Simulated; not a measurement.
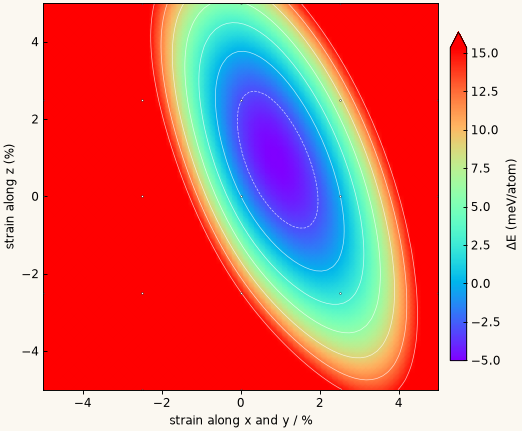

GaN (F-43m, No. 216; 2 atoms in the cell). The cell is strained homogeneously, by one strain along x and y and another along z, with fractional coordinates fixed (x, y and z along the cube axes). The first coordinate is: strain along x and y; the second: strain along z. The grid has 5 × 5 points. Energies are in meV/atom, from the unstrained cell. The reference cell is the one listed in the database, not relaxed at this level. All numbers below come from DFT PBE, scalar-relativistic, plane waves, PAW. Settings: cutoff 420 eV, k-mesh 10×10×10, gaussian smearing 0.05 eV, no spin polarisation.

The picture shows a smooth colour map with a few white contour lines, dots at the grid points, one colour for all values above the top of the scale. Between grid points the surface is interpolated.

Question: Estimate the clamped-ion elastic constants that this map fixes.

Answer: With the cell volume of 22.9 Å³, the curvatures of the interpolated surface at its minimum give C₁₁ + C₂₂ + 2C₁₂ ≈ 780 GPa, C₃₃ ≈ 250 GPa and C₁₃ + C₂₃ ≈ 270 GPa (clamped ions, Cartesian axes of the cell). A stretch of 1 % along z with free sides (kept equal in x and y) would change the in-plane lengths by about −0.34 %.
